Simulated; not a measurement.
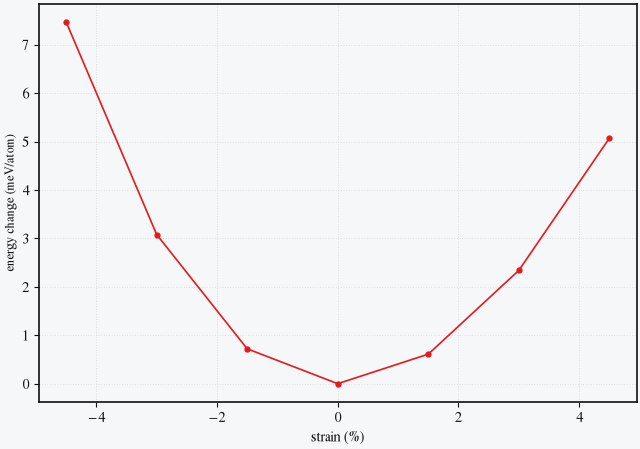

The picture above shows the energy change against strain.

How it was computed, with an electronic-structure code: energy, stress and cell of a relaxed crystal along a series of strains, atoms and what the cell freedom names relaxed within the symmetry; stress is positive in compression; plane waves with PAW datasets, Γ-centred k mesh; energies extrapolated to zero smearing. Level: PBE, no spin polarisation.

> For which of these solids was it computed?
A. IrO₂, P4_2/mnm (No. 136), 10.9 Å³/atom, strain kind uniaxial c
B. Pd, P6_3/mmc (No. 194), 15.4 Å³/atom, strain kind isotropic
C. GaSb, P6_3mc (No. 186), 30.0 Å³/atom, strain kind biaxial ab
D. CsHgCl₃, Pm-3m (No. 221), 31.4 Å³/atom, strain kind uniaxial c

D, CsHgCl₃: energy change from 0.00 meV/atom to 7.47 meV/atom. The others give: IrO₂, energy change from 0.00 meV/atom to 57.88 meV/atom; Pd, energy change from 0 meV/atom to 341 meV/atom; GaSb, energy change from 0.00 meV/atom to 19.44 meV/atom.

For GaSb, limits of the calculation: the gap is small or closes, and spin-orbit coupling could change it.

For IrO₂, limits of the calculation: no spin polarisation, a magnetic state may lie lower.

Wall-clock times with 4 to 6 atoms in the input: PBE single point (10 runs), 10 to 47 s each; PBE cell relaxation (18 runs), 59 s to 4.2 min each. They ran on one thread of Arm Neoverse V1 or Arm Neoverse V2. The times give a sense of scale, and aren't a controlled comparison. The hosts were shared with other jobs. The program was a development build.
